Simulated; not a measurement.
Structure data:

```
C H
1.0
     2.46498    0.00000    0.00000
    -1.23249    2.13474    0.00000
     0.00000    0.00000   30.20765
C H
9 1
Direct
  0.00000 0.00000 0.26116
  0.66667 0.33333 0.26116
  0.00000 0.00000 0.37269
  0.33333 0.66667 0.37269
  0.00000 0.00000 0.48411
  0.66667 0.33333 0.48410
  0.00000 0.00000 0.59579
  0.33333 0.66667 0.59571
  0.00000 0.00000 0.70168
  0.00000 0.00000 0.73884
```

Work out the structure from the coordinates.

This is HC9. Cell content 1 H, 9 C; Z = 1. H is coordinated by one C at 1.12 Å. The coordination, counted out to bonding distance, is C 1 to 3 (mean 2.8).

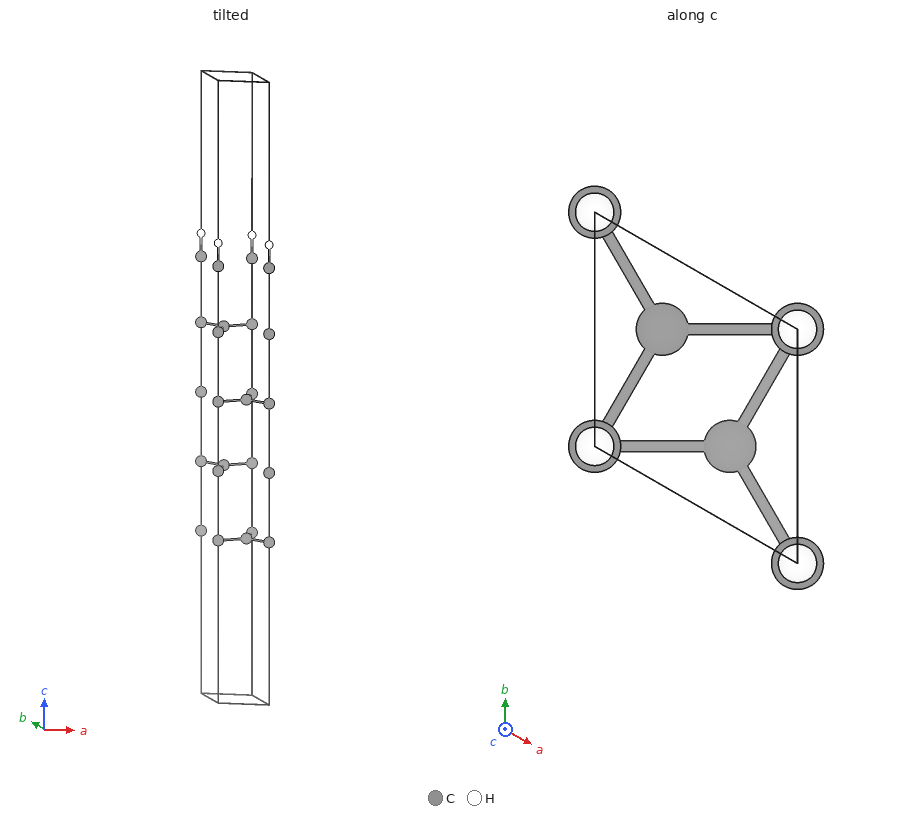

Structure drawing (ball-and-stick), viewed slightly off an axis and along the c axis. The simulation cell is drawn as a box.

Origin of the cell: a structure based on an entry of the Crystallography Open Database, from which, or from its relaxed cell, a slab was cut and an adsorbate added. The atoms were relaxed in a fixed cell with the program, DFT PBE+D3(BJ), scalar-relativistic, plane waves, PAW, but for four held in place.

Run time: the PBE+D3(BJ) relaxation behind this (10 atoms in its input) needed 57 s of wall time on 2 threads of AMD EPYC 7R43 (Zen 3), with a peak memory of 0.45 GiB. The host was shared with other jobs. The program was a development build.
